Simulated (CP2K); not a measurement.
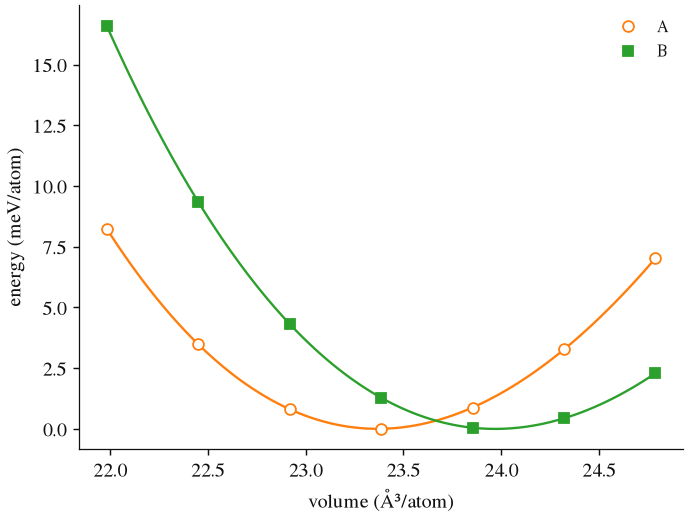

The figure compares two calculations of the energy against volume, each curve from its own zero. The first is for Na₂S, space group Fm-3m (No. 225).

The cell holds 3 atoms.

Calculation (CP2K 2026.2): DFT in Gaussian orbitals with a plane-wave density, no spin polarisation; energies at scaled volumes of the given cell, shape and fractions fixed, counted from the fit's minimum, third-order Birch-Murnaghan fit. Level: PBEsol.

```
         setting                                                                                                                        value
          k mesh                                                                                                                        7×7×7
     occupations                                                                                                                  Fermi–Dirac
  smearing width                                                                                                                      0.01 eV
      potentials                                                                                                  GTH PBE with UZH TZVP basis
  density cutoff                                                                                                                     18370 eV
program settings  ngrids 5, basis sets S TZVP-MOLOPT-PBE-GTH-q6, basis sets Na TZVP-MOLOPT-PBE-GTH-q9, cutoff ry 1350 Ry, rel cutoff ry 60 Ry
```

In the second, the level changes from PBEsol to PBE. The second calculation uses smearing width 0.05 eV.

Which of A and B is the second calculation, and what did the change do?

B. The equilibrium volume rises from 23.37 to 23.97 Å³/atom (+2.6 %) and the bulk modulus falls from 28.9 to 27.8 GPa (−3.8 %).

V0 and the bulk modulus come from third-order Birch–Murnaghan fits.

Wall times with 3 atoms in the input: PBEsol equation of state, 3.3 min on one thread of Arm Neoverse V2; PBE equation of state, 4.7 min on one thread of Intel Xeon Platinum 8488C (Sapphire Rapids). This isn't a like-for-like benchmark. The hosts were shared with other jobs.
